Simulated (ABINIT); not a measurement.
# Geometry relaxation of NbAl3 (part 1 of 3)

The run: geometry relaxation of NbAl3 (I4/mmm, 4 atoms in the cell). Method and program: Kohn-Sham DFT of a periodic cell, LDA, JTH PAW LDA v2.0, no spin polarisation (ABINIT 10.8.3).

The structure derives from a Materials Project entry.

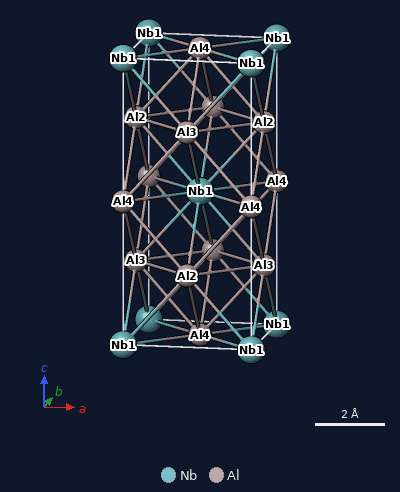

The starting structure (ball-and-stick view of the cell 2 times as large as that of the calculation, set on its symmetry axes, seen slightly off an axis; atoms are numbered from 1 in the order of the input).

## Key numbers

```tsv
quantity	value
outcome	converged
space group (tolerance 0.01 Å)	I4/mmm (139)
electrons treated	22
free energy	−1746.4012 eV
Fermi energy	11.353 eV
gap on the k-point mesh	none (metallic)
pressure	0.00 GPa
final volume	61.17 Å³
largest force (length of the vector) at the end	under 0.001 eV/Å
final cell	a = 5.029 Å, b = 5.029 Å, c = 5.029 Å, α = 135.70°, β = 135.70°, γ = 64.44°
hardware	1 thread of Arm Neoverse V2, 24 GiB of memory available, shared host
wall time	5.4 min
peak memory	0.19 GiB
```

## The input
```
pp_dirpath "./"
pseudos "Nb.LDA_PW-JTH.xml, Al.LDA_PW-JTH.xml"

acell 5.0768865549 5.0768865549 5.0768865549 Angstrom
rprim
    -0.3775902617     0.3775902617     0.8454887277
     0.3775902617    -0.3775902617     0.8454887277
     0.3775902617     0.3775902617    -0.8454887277
ntypat 2
znucl 41 13
natom 4
typat 1 2 2 2
xcart
     0.0000000000     0.0000000000     0.0000000000
     1.9169829227     0.0000000000     2.1462251768
     0.0000000000     1.9169829227     2.1462251768
     0.0000000000     0.0000000000     4.2924503537 Angstrom
chkprim 0
chksymtnons 0
tolsym 1.0e-6

ecut 16.0
pawecutdg 32.0

kptopt 1
ngkpt 10 10 10
nshiftk 1
shiftk 0.0 0.0 0.0

ixc 7

nband 15
occopt 3
tsmear 0.05 eV

nstep 100
tolvrs 1.0e-9

iomode 3
prtwf 0
prtden 0
prteig 0
prtebands 0
enunit 2

ionmov 22
ntime 60
tolmxf 5.0e-5
optcell 2
dilatmx 1.08
ecutsm 0.5
```

Run as:
```bash
abinit run.abi > log 2>&1
```

## What the program printed
```
.Version 10.8.3 of ABINIT
 Symmetries : space group I4/m m m (#139); Bravais tI (body-center tetrag.)
================================================================================
 Values of the parameters that define the memory need of the present run
     intxc =       0    ionmov =      22      iscf =      17    lmnmax =      18
     lnmax =       6     mgfft =      40  mpssoang =       3    mqgrid =    3001
     natom =       4  nloc_mem =       2    nspden =       1   nspinor =       1
    nsppol =       1      nsym =      16    n1xccc =       1    ntypat =       2
    occopt =       3   xclevel =       1
       mpw =        1655          nfft =       64000          nkpt =         102
 PAW method is used; the additional fine FFT grid is defined by:
   mgfftf=        54    nfftf =    157464
================================================================================
================================================================================

--------------------------------------------------------------------------------
------------- Echo of variables that govern the present computation ------------
--------------------------------------------------------------------------------
 -outvars: echo values of preprocessed input variables --------
            acell      9.5939251611E+00  9.5939251611E+00  9.5939251611E+00 Bohr
              amu      9.29063800E+01  2.69815390E+01
          chkprim           0
      chksymtnons           0
          dilatmx      1.08000000E+00
             ecut      1.60000000E+01 Hartree
           ecutsm      5.00000000E-01 Hartree
           enunit           2
           ionmov          22
                       outvar_i_n : Printing only first  50 k-points.
              ixc           7
                       outvar_i_n : Printing only first  50 k-points.
         kptrlatt       10    0    0      0   10    0      0    0   10
          kptrlen      7.24514542E+01
            natom           4
            nband          15
            ngfft          40      40      40
          ngfftdg          54      54      54
             nkpt         102
            nstep         100
             nsym          16
            ntime          60
           ntypat           2
                       prtocc : prtvol=0, do not print more k-points.
           occopt           3
          optcell           2
        pawecutdg      3.20000000E+01 Hartree
           prtden           0
        prtebands           0
           prteig           0
            prtwf           0
            rprim     -3.7759026170E-01  3.7759026170E-01  8.4548872770E-01
                       3.7759026170E-01 -3.7759026170E-01  8.4548872770E-01
                       3.7759026170E-01  3.7759026170E-01 -8.4548872770E-01
          spgroup         139
           tolsym      1.00000000E-06
           tolvrs      1.00000000E-09
           tsmear      1.83746611E-03 Hartree
            typat      1  2  2  2
           useylm           1
                       outvars : Printing only first  50 k-points.
           xangst      0.0000000000E+00  0.0000000000E+00  0.0000000000E+00
                       1.9169829229E+00  3.5250283395E-16  2.1462251770E+00
                       4.7000377860E-16  1.9169829229E+00  2.1462251770E+00
                       0.0000000000E+00  0.0000000000E+00  4.2924503540E+00
            xcart      0.0000000000E+00  0.0000000000E+00  0.0000000000E+00
                       3.6225727123E+00  6.6613381478E-16  4.0557777890E+00
                       8.8817841970E-16  3.6225727123E+00  4.0557777890E+00
                       0.0000000000E+00  0.0000000000E+00  8.1115555781E+00
             xred      0.0000000000E+00  0.0000000000E+00  0.0000000000E+00
                       2.5000000000E-01  7.5000000000E-01  5.0000000000E-01
                       7.5000000000E-01  2.5000000000E-01  5.0000000000E-01
                       5.0000000000E-01  5.0000000000E-01  0.0000000000E+00
            znucl       41.00000   13.00000

================================================================================

 chkinp: Checking input parameters for consistency.

================================================================================
== DATASET  1 ==================================================================

--- !DatasetInfo
iteration_state: {dtset: 1, }
dimensions: {natom: 4, nkpt: 102, mband: 15, nsppol: 1, nspinor: 1, nspden: 1, mpw: 1655, }
cutoff_energies: {ecut:  16.0, pawecutdg:  32.0, }
electrons: {nelect:   2.20000000E+01, charge:   0.00000000E+00, occopt:   3.00000000E+00, tsmear:   1.83746611E-03, }
meta: {optdriver: 0, ionmov: 22, optcell: 2, iscf: 17, paral_kgb: 0, }
...

 Exchange-correlation functional for the present dataset will be:
  LDA: Perdew-Wang 92 LSD fit to Ceperley-Alder data - ixc=7
  J.P.Perdew and Y.Wang, PRB 45, 13244 (1992)

 Real(R)+Recip(G) space primitive vectors, cartesian coordinates (Bohr,Bohr^-1):
 R(1)= -3.6225727  3.6225727  8.1115556  G(1)=  0.0000000  0.1380235  0.0616405
 R(2)=  3.6225727 -3.6225727  8.1115556  G(2)=  0.1380235  0.0000000  0.0616405
 R(3)=  3.6225727  3.6225727 -8.1115556  G(3)=  0.1380235  0.1380235  0.0000000
 Unit cell volume ucvol=  4.2579285E+02 bohr^3
 Angles (23,13,12)=  1.35631005E+02  1.35631005E+02  6.45513263E+01 degrees

 Coarse grid specifications (used for wave-functions):

 getcut: wavevector=  0.0000  0.0000  0.0000  ngfft=  40  40  40
         ecut(hartree)=     18.662   => boxcut(ratio)=   2.14511

 Fine grid specifications (used for densities):

 getcut: wavevector=  0.0000  0.0000  0.0000  ngfft=  54  54  54
         ecut(hartree)=     37.325   => boxcut(ratio)=   2.04723

--- Pseudopotential description ------------------------------------------------
- pspini: atom type   1  psp file is ./Nb.LDA_PW-JTH.xml
 Pseudopotential format is: paw10
 basis_size (lnmax)=  6 (lmn_size= 18), orbitals=   0   0   1   1   2   2
 Spheres core radius: rc_sph= 2.22094190
 Shapefunction is BESSEL type: shapef(r,l)=aa(1,l)*jl(q(1,l)*r)+aa(2,l)*jl(q(2,l)*r)
 Radius for shape functions =  1.90969629
 Compensation charge density is not taken into account in XC energy/potential

- pspini: atom type   2  psp file is ./Al.LDA_PW-JTH.xml
 Pseudopotential format is: paw10
 basis_size (lnmax)=  4 (lmn_size=  8), orbitals=   0   0   1   1
 Spheres core radius: rc_sph= 1.90363307
 Shapefunction is SIN type: shapef(r)=[sin(pi*r/rshp)/(pi*r/rshp)]**2
 Radius for shape functions =  1.60786206
 Compensation charge density is not taken into account in XC energy/potential

   3.67425156E+01                                ecore*ucvol(ha*bohr**3)
--------------------------------------------------------------------------------

================================================================================

=== [ionmov=22] Limited-memory Broyden-Fletcher-Goldfarb-Shanno method
================================================================================

--- Iteration: ( 1/60) Internal Cycle: (1/1)
--------------------------------------------------------------------------------

---SELF-CONSISTENT-FIELD CONVERGENCE--------------------------------------------

--- !BeginCycle
iteration_state: {dtset: 1, itime: 1, icycle: 1, }
solver: {iscf: 17, nstep: 100, nline: 4, wfoptalg: 10, }
tolerances: {tolvrs: 1.00E-09, }
...

     iter   Etot(hartree)      deltaE(h)  residm     nres2
 ETOT  1  -64.053200117936    -6.405E+01 3.567E-01 1.621E+01
 ETOT  2  -64.186925583727    -1.337E-01 3.178E-02 6.887E+00
 ETOT  3  -64.178485055317     8.441E-03 7.017E-03 5.642E-01
 ETOT  4  -64.178147579501     3.375E-04 1.934E-03 5.040E-03
 ETOT  5  -64.178142647291     4.932E-06 1.016E-03 2.891E-03
 ETOT  6  -64.178138653887     3.993E-06 7.484E-04 9.750E-05
 ETOT  7  -64.178138576444     7.744E-08 7.548E-04 3.261E-06
 ETOT  8  -64.178138576824    -3.796E-10 6.625E-04 4.894E-07
 ETOT  9  -64.178138575544     1.280E-09 4.075E-04 2.765E-08
 ETOT 10  -64.178138575523     2.152E-11 3.870E-04 2.973E-09
 ETOT 11  -64.178138575515     7.560E-12 1.397E-04 3.529E-10

 At SCF step   11       nres2   =  3.53E-10 < tolvrs=  1.00E-09 =>converged.

 Cartesian components of stress tensor (hartree/bohr^3)
  sigma(1 1)=  1.46184211E-04  sigma(3 2)=  0.00000000E+00
  sigma(2 2)=  1.46184211E-04  sigma(3 1)=  0.00000000E+00
  sigma(3 3)=  1.20258527E-04  sigma(2 1)=  0.00000000E+00

--- !ResultsGS
iteration_state: {dtset: 1, itime: 1, icycle: 1, }
comment   : Summary of ground state results
lattice_vectors:
- [ -3.6225727,   3.6225727,   8.1115556, ]
- [  3.6225727,  -3.6225727,   8.1115556, ]
- [  3.6225727,   3.6225727,  -8.1115556, ]
lattice_lengths: [   9.59393,    9.59393,    9.59393, ]
lattice_angles: [135.631, 135.631,  64.551, ] # degrees, (23, 13, 12)
lattice_volume:   4.2579285E+02
convergence: {deltae:  7.560E-12, res2:  3.529E-10, residm:  1.397E-04, diffor: null, }
etotal    :  -6.41781386E+01
entropy   :   0.00000000E+00
fermie    :   4.02419900E-01
cartesian_stress_tensor: # hartree/bohr^3
- [  1.46184211E-04,   0.00000000E+00,   0.00000000E+00, ]
- [  0.00000000E+00,   1.46184211E-04,   0.00000000E+00, ]
- [  0.00000000E+00,   0.00000000E+00,   1.20258527E-04, ]
pressure_GPa:  -4.0466E+00
xred      :
- [  0.0000E+00,   0.0000E+00,   0.0000E+00, Nb]
- [  2.5000E-01,   7.5000E-01,   5.0000E-01, Al]
- [  7.5000E-01,   2.5000E-01,   5.0000E-01, Al]
- [  5.0000E-01,   5.0000E-01,   0.0000E+00, Al]
cartesian_forces: # hartree/bohr
- [ -0.00000000E+00,  -0.00000000E+00,  -0.00000000E+00, ]
- [ -0.00000000E+00,  -0.00000000E+00,  -0.00000000E+00, ]
- [ -0.00000000E+00,  -0.00000000E+00,  -0.00000000E+00, ]
- [ -0.00000000E+00,  -0.00000000E+00,  -0.00000000E+00, ]
force_length_stats: {min:   0.00000000E+00, max:   0.00000000E+00, mean:   0.00000000E+00, }
...

 Integrated electronic density in atomic spheres:
 ------------------------------------------------
 Atom  Sphere_radius  Integrated_density
    1        2.22094         10.23384320
    2        1.90363          0.78993343
    3        1.90363          0.78993343
    4        1.90363          0.82004289

---OUTPUT-----------------------------------------------------------------------

 Cartesian coordinates (xcart) [bohr]
  0.00000000000000E+00  0.00000000000000E+00  0.00000000000000E+00
  3.62257271229655E+00  6.66133814775094E-16  4.05577778903871E+00
  8.88178419700125E-16  3.62257271229655E+00  4.05577778903871E+00
  0.00000000000000E+00  0.00000000000000E+00  8.11155557807743E+00
 Reduced coordinates (xred)
  0.00000000000000E+00  0.00000000000000E+00  0.00000000000000E+00
  2.50000000000000E-01  7.50000000000000E-01  5.00000000000000E-01
  7.50000000000000E-01  2.50000000000000E-01  5.00000000000000E-01
  5.00000000000000E-01  5.00000000000000E-01  0.00000000000000E+00
 Cartesian forces (fcart) [Ha/bohr]; max,rms= 0.00000E+00 0.00000E+00 (free atoms)
 -0.00000000000000E+00 -0.00000000000000E+00 -0.00000000000000E+00
 -0.00000000000000E+00 -0.00000000000000E+00 -0.00000000000000E+00
 -0.00000000000000E+00 -0.00000000000000E+00 -0.00000000000000E+00
 -0.00000000000000E+00 -0.00000000000000E+00 -0.00000000000000E+00
 Gradient of E wrt nuclear positions in reduced coordinates (gred)
 -0.00000000000000E+00 -0.00000000000000E+00 -0.00000000000000E+00
 -0.00000000000000E+00 -0.00000000000000E+00 -0.00000000000000E+00
 -0.00000000000000E+00 -0.00000000000000E+00 -0.00000000000000E+00
 -0.00000000000000E+00 -0.00000000000000E+00 -0.00000000000000E+00
 Scale of Primitive Cell (acell) [bohr]
  9.59392516106448E+00  9.59392516106448E+00  9.59392516106448E+00
 Real space primitive translations (rprimd) [bohr]
 -3.62257271229655E+00  3.62257271229655E+00  8.11155557807743E+00
  3.62257271229655E+00 -3.62257271229655E+00  8.11155557807743E+00
  3.62257271229655E+00  3.62257271229655E+00 -8.11155557807743E+00
 Unitary Cell Volume (ucvol) [Bohr^3]=  4.25792847942729E+02
 Angles (23,13,12)= [degrees]
  1.35631004853890E+02  1.35631004853890E+02  6.45513262657892E+01
 Lengths [Bohr]
  9.59392516168384E+00  9.59392516168384E+00  9.59392516168384E+00
 Stress tensor in cartesian coordinates (strten) [Ha/bohr^3]
  1.46184210877881E-04  0.00000000000000E+00  0.00000000000000E+00
  0.00000000000000E+00  1.46184210877882E-04  0.00000000000000E+00
  0.00000000000000E+00  0.00000000000000E+00  1.20258527143612E-04
 Total energy (etotal) [Ha]= -6.41781385755150E+01

--- Iteration: ( 2/60) Internal Cycle: (1/1)
--------------------------------------------------------------------------------

---SELF-CONSISTENT-FIELD CONVERGENCE--------------------------------------------

--- !BeginCycle
iteration_state: {dtset: 1, itime: 2, icycle: 1, }
solver: {iscf: 17, nstep: 100, nline: 4, wfoptalg: 10, }
tolerances: {tolvrs: 1.00E-09, }
...

     iter   Etot(hartree)      deltaE(h)  residm     nres2
 ETOT  1  -64.184586935028    -6.418E+01 7.569E-01 2.140E+00
 ETOT  2  -64.180722880772     3.864E-03 4.703E-02 1.247E+00
 ETOT  3  -64.178775417167     1.947E-03 2.181E-01 8.511E-02
 ETOT  4  -64.178727136302     4.828E-05 8.367E-03 2.291E-04
 ETOT  5  -64.178727565235    -4.289E-07 2.086E-02 7.109E-05
 ETOT  6  -64.178727474630     9.061E-08 1.958E-03 3.759E-05
 ETOT  7  -64.178727383039     9.159E-08 1.060E-02 2.543E-07
 ETOT  8  -64.178727385063    -2.024E-09 1.404E-03 1.617E-07
 ETOT  9  -64.178727384548     5.149E-10 3.250E-03 9.198E-10

 At SCF step    9       nres2   =  9.20E-10 < tolvrs=  1.00E-09 =>converged.

 Cartesian components of stress tensor (hartree/bohr^3)
  sigma(1 1)=  9.00219434E-05  sigma(3 2)=  0.00000000E+00
  sigma(2 2)=  9.00219434E-05  sigma(3 1)=  0.00000000E+00
  sigma(3 3)=  7.34500542E-05  sigma(2 1)=  0.00000000E+00

--- !ResultsGS
iteration_state: {dtset: 1, itime: 2, icycle: 1, }
comment   : Summary of ground state results
lattice_vectors:
- [ -3.6066858,   3.6066858,   8.0822911, ]
- [  3.6066858,  -3.6066858,   8.0822911, ]
- [  3.6066858,   3.6066858,  -8.0822911, ]
lattice_lengths: [   9.55719,    9.55719,    9.55719, ]
lattice_angles: [135.657, 135.657,  64.511, ] # degrees, (23, 13, 12)
lattice_volume:   4.2054367E+02
convergence: {deltae:  5.149E-10, res2:  9.198E-10, residm:  3.250E-03, diffor: null, }
etotal    :  -6.41787274E+01
entropy   :   0.00000000E+00
fermie    :   4.08315119E-01
cartesian_stress_tensor: # hartree/bohr^3
- [  9.00219434E-05,   0.00000000E+00,   0.00000000E+00, ]
- [  0.00000000E+00,   9.00219434E-05,   0.00000000E+00, ]
- [  0.00000000E+00,   0.00000000E+00,   7.34500542E-05, ]
pressure_GPa:  -2.4860E+00
xred      :
- [  0.0000E+00,   0.0000E+00,   0.0000E+00, Nb]
- [  2.5000E-01,   7.5000E-01,   5.0000E-01, Al]
- [  7.5000E-01,   2.5000E-01,   5.0000E-01, Al]
- [  5.0000E-01,   5.0000E-01,   0.0000E+00, Al]
cartesian_forces: # hartree/bohr
- [ -3.41752851E-31,  -3.28082737E-31,  -6.10022655E-33, ]
- [  1.16195969E-30,  -8.74887299E-31,   3.05011328E-32, ]
- [ -4.78453992E-31,   1.53105277E-30,  -1.83006797E-32, ]
- [ -3.41752851E-31,  -3.28082737E-31,  -6.10022655E-33, ]
force_length_stats: {min:   4.73783185E-31, max:   1.60417447E-30, mean:   1.00164083E-30, }
...

 Integrated electronic density in atomic spheres:
 ------------------------------------------------
 Atom  Sphere_radius  Integrated_density
    1        2.22094         10.24254967
    2        1.90363          0.80132351
    3        1.90363          0.80132351
    4        1.90363          0.82454074

---OUTPUT-----------------------------------------------------------------------
```
